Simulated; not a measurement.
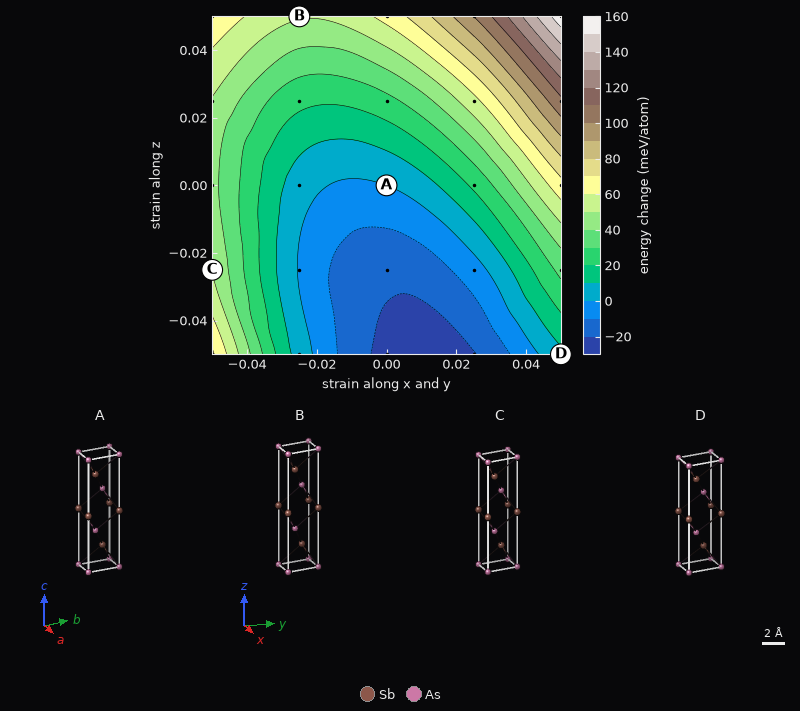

A crystal of SbAs (R-3m): the cell is strained equally along x and y and separately along z, with the atoms kept at their fractional coordinates. x, y and z are the Cartesian axes of the input. The map is interpolated between the computed points (dots). The lettered frames are marked on it. A ball-and-stick model of the conventional cell (3 times the calculation's cell), repeated 1 × 1 × 1 with one cell outlined, seen slightly off an axis. Lengths and directions refer to the drawn axes.

Level of theory: DFT r2SCAN, scalar-relativistic, plane waves, PAW. Settings: plane-wave cutoff 500 eV; k-point mesh 12 × 12 × 12; occupations gaussian; smearing width 0.15 eV; no spin polarisation. Energies (free energies at the smearing named) are counted from the cell as listed in its source, which wasn't relaxed.

Describe the energy landscape.

In pairs of (strain along x and y; strain along z): the lowest computed point lies at (0.000, −0.050) (−23.0 meV/atom), the highest at (0.050, 0.050) (156.3 meV/atom). It lies on the edge of the grid, so the true minimum may be outside the range scanned. The pressure runs from −8.9 GPa at (0.050, 0.050) to 10.8 GPa at (−0.050, −0.050). The frames lie at A (0.000, 0.000): 0.0 meV/atom, B (−0.025, 0.050): 51.1 meV/atom, C (−0.050, −0.025): 49.9 meV/atom, D (0.050, −0.050): 7.6 meV/atom.

Timing: 24 of the runs behind this (r2SCAN single point; inputs of 2 atoms) took 21 to 33 s of wall time each (median 27 s), on one thread of Arm Neoverse V1. Launch command: `dft run input.yaml --threads 1 --pin off --max-ram 2560MiB --backend cpu --events-out ev --progress --plain --runs-dir out`. The hosts were shared with other jobs. The program was a development build.
